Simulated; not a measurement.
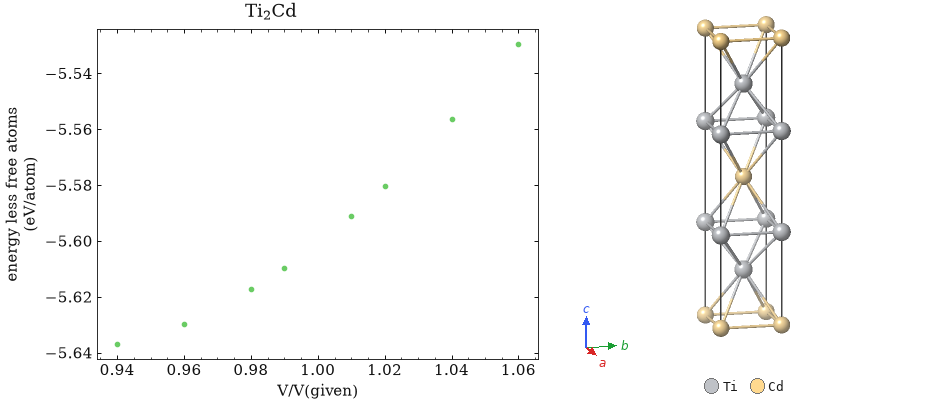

The plot gives the computed energy less free atoms against V/V(given) for Ti₂Cd, space group I4/mmm (No. 139). The conventional cell is drawn beside the plot.

The given structure:
```cif
data_structure
_symmetry_space_group_name_H-M 'P 1'
_symmetry_Int_Tables_number 1
_cell_length_a 7.0092
_cell_length_b 7.0092
_cell_length_c 7.0092
_cell_angle_alpha 156.414
_cell_angle_beta 156.414
_cell_angle_gamma 33.600
_cell_volume 55.08
loop_
_atom_site_label
_atom_site_type_symbol
_atom_site_fract_x
_atom_site_fract_y
_atom_site_fract_z
_atom_site_occupancy
Ti1 Ti 0.32400 0.32400 0.00000 1
Ti2 Ti 0.67600 0.67600 0.00000 1
Cd1 Cd 0.00000 0.00000 0.00000 1
```

Calculation: periodic Kohn-Sham DFT of a crystal at fixed atoms, scaled to the stated factor times the given cell; pressure positive in compression, energy less spherical unpolarised free atoms. Level: LDA.

```
           setting              value
            method  all-electron LAPW
        relativity             scalar
            k mesh           16×16×16
       occupations        Fermi–Dirac
    smearing width            0.08 eV
basis error target       1 (meV/atom)
           nucleus           Gaussian
```

V(given) is 18.36 Å³/atom.

From this curve and the settings, what does the calculation give for the pressure at the same points?

The pressure falls from −2.1 GPa at V/V(given) 0.94 to −12.4 GPa at 1.06.

```
V/V(given)  pressure (GPa)
      0.94            -2.1
      0.96            -4.3
      0.98            -6.3
      0.99            -7.2
      1.01            -8.9
      1.02            -9.7
      1.04           -11.1
      1.06           -12.4
```

Keep in mind: the volumes run don't bracket the minimum of the energy, so any equilibrium value is extrapolated; the atomic fractions, and in a volume scan the shape, are frozen while scaling, which makes layered, chain and framework solids too stiff.

Cost: 8 timed runs behind this (inputs of 3 atoms) took 2.4 to 3 min of wall time each (median 2.7 min), on one thread of Arm Neoverse V1. Launch command: `dft run input.yaml --threads 1 --pin off --max-ram 4096MiB --backend cpu --events-out ev --progress --plain --runs-dir out`. The hosts were shared with other jobs. The program was a development build.
